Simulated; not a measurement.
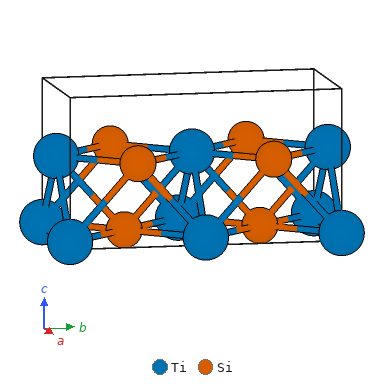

System: a slab cut from TiSi (slab content Ti₈Si₈), space group Cmmm (No. 65). The picture shows the bulk cell.

The given structure:
```yaml
crystal:
  lattice:
    - [3.62970, 0.00000, 0.00000]
    - [0.00000, 7.62770, 0.00000]
    - [0.00000, 0.00000, 4.22370]
  atoms:
    - { symbol: Ti, position: [0.00000, 0.50000, 0.05075] }
    - { symbol: Ti, position: [0.50000, 0.50000, 0.55075] }
    - { symbol: Ti, position: [0.50000, 0.00000, 0.55075] }
    - { symbol: Ti, position: [0.00000, 0.00000, 0.05075] }
    - { symbol: Si, position: [0.00000, 0.75000, 0.55075] }
    - { symbol: Si, position: [0.00000, 0.25000, 0.55075] }
    - { symbol: Si, position: [0.50000, 0.25000, 0.05075] }
    - { symbol: Si, position: [0.50000, 0.75000, 0.05075] }
```

Input of one of the runs behind the figure:
```
crystal:
  lattice:
    - [3.629669484, 0.0, 0.0]
    - [0.0, 4.2237166414, 0.0]
    - [0.0, 0.0, 28.3485368587]
  atoms:
    - { symbol: Ti, position: [0.0, 0.0507493146, 0.2645639187] }
    - { symbol: Ti, position: [0.5, 0.5507514589, 0.2645639187] }
    - { symbol: Si, position: [0.0, 0.5507500898, 0.3318309138] }
    - { symbol: Si, position: [0.5, 0.0507500527, 0.3318309462] }
    - { symbol: Ti, position: [0.5, 0.5507495144, 0.3990987081] }
    - { symbol: Ti, position: [0.0, 0.0507494272, 0.3990987081] }
    - { symbol: Si, position: [0.0, 0.5507500898, 0.4663665025] }
    - { symbol: Si, position: [0.5, 0.0507500527, 0.46636647] }
    - { symbol: Ti, position: [0.0, 0.0507493146, 0.5336334975] }
    - { symbol: Ti, position: [0.5, 0.5507514589, 0.5336334975] }
    - { symbol: Si, position: [0.0, 0.5507500898, 0.6009004926] }
    - { symbol: Si, position: [0.5, 0.0507500527, 0.6009005251] }
    - { symbol: Ti, position: [0.5, 0.5507495144, 0.668168287] }
    - { symbol: Ti, position: [0.0, 0.0507494272, 0.668168287] }
    - { symbol: Si, position: [0.0, 0.5507500898, 0.7354360813] }
    - { symbol: Si, position: [0.5, 0.0507500527, 0.7354360489] }
basis:
  ecutwfc: 420
kpoints:
  mp_grid: { grid: [10, 8, 1] }
hamiltonian:
  xc: pbe
scf:
  occupations: { method: gaussian, width: 0.1 }
output:
  forces: true
  eigenvalues: true
  write_density: true
  write_potential: true
  elf: true
  volumetric_format: npy
relax:
  adjacent_minimum: "off"
  f_tol: 0.02
  max_steps: 60
efield:
  axis: 3
  dipole_correction: true
  ramp_width: 0.04
```

Command:
```bash
dft run input.yaml --threads 2 --pin off --max-ram 5120MiB --backend cpu --events-out ev --progress --plain --runs-dir out
```

Computed with an electronic-structure code: spacing and rumpling of the atomic planes of a slab cut from the relaxed bulk cell along the Miller plane (conventional indices), bottom to top, after all atoms relax, plane waves with PAW datasets, Γ-centred k mesh. Level: PBE, no spin polarisation.

```tsv
setting	value
space group in which the indices count	65
Miller index h	0
Miller index k	1
Miller index l	0
top plane	Si
bottom plane	Ti
planes	8
surface cell	(1, 1)
slab thickness as cut	13.35 Å
vacuum	15 Å
surface area	15.33 Å²
surface a	3.63 Å
surface b	4.224 Å
surface angle	90 °
slab atoms	16
wave cutoff	420 eV
k mesh	10×8×1
occupations	Gaussian
smearing width	0.1 eV
boundary	dipole corrected
```

What does the calculation give for the spacing change of each pair of planes? The cases: 1–2; 2–3; 3–4; 4–5; 5–6; 6–7; 7–8.

The least value, −0.117 Å, is that of 1–2, and the largest, 0.103 Å, that of 7–8.

```json
{"pair of planes": "1–2", "spacing change (Å)": "-0.117", "spacing to next (Å)": "1.790", "content of the two planes": "Ti2 and Si2"}
{"pair of planes": "2–3", "spacing change (Å)": "0.011", "spacing to next (Å)": "1.918", "content of the two planes": "Si2 and Ti2"}
{"pair of planes": "3–4", "spacing change (Å)": "0.005", "spacing to next (Å)": "1.911", "content of the two planes": "Ti2 and Si2"}
{"pair of planes": "4–5", "spacing change (Å)": "0.003", "spacing to next (Å)": "1.910", "content of the two planes": "Si2 and Ti2"}
{"pair of planes": "5–6", "spacing change (Å)": "-0.008", "spacing to next (Å)": "1.899", "content of the two planes": "Ti2 and Si2"}
{"pair of planes": "6–7", "spacing change (Å)": "-0.032", "spacing to next (Å)": "1.875", "content of the two planes": "Si2 and Ti2"}
{"pair of planes": "7–8", "spacing change (Å)": "0.103", "spacing to next (Å)": "2.010", "content of the two planes": "Ti2 and Si2"}
```

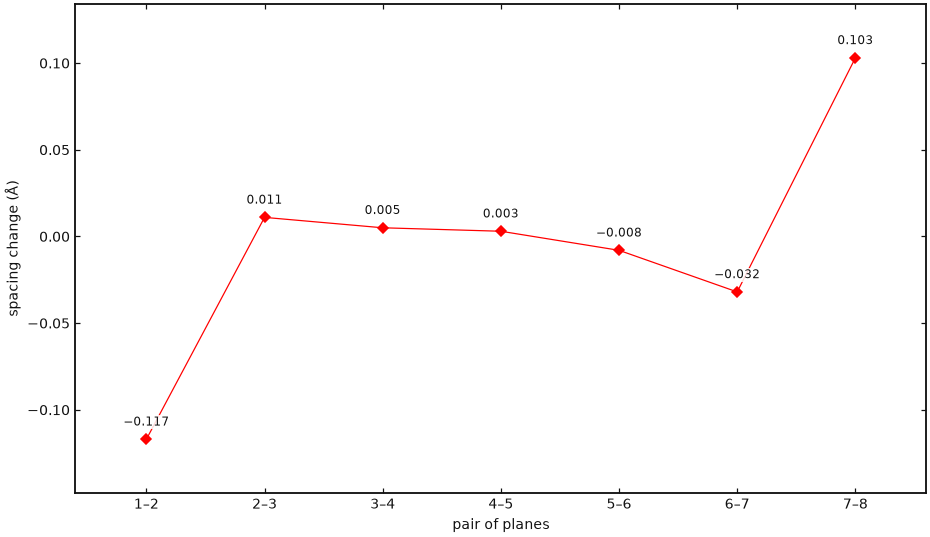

Note: structure snapped to symmetry; xc potential rough in thin density.

Wall-clock times with 16 atoms in the input, where recorded: PBE single point, 87 s; PBE relaxation, 4.6 min. They ran on 2 threads of Arm Neoverse V1. This isn't a like-for-like benchmark. The hosts were shared, and the program was a development build.
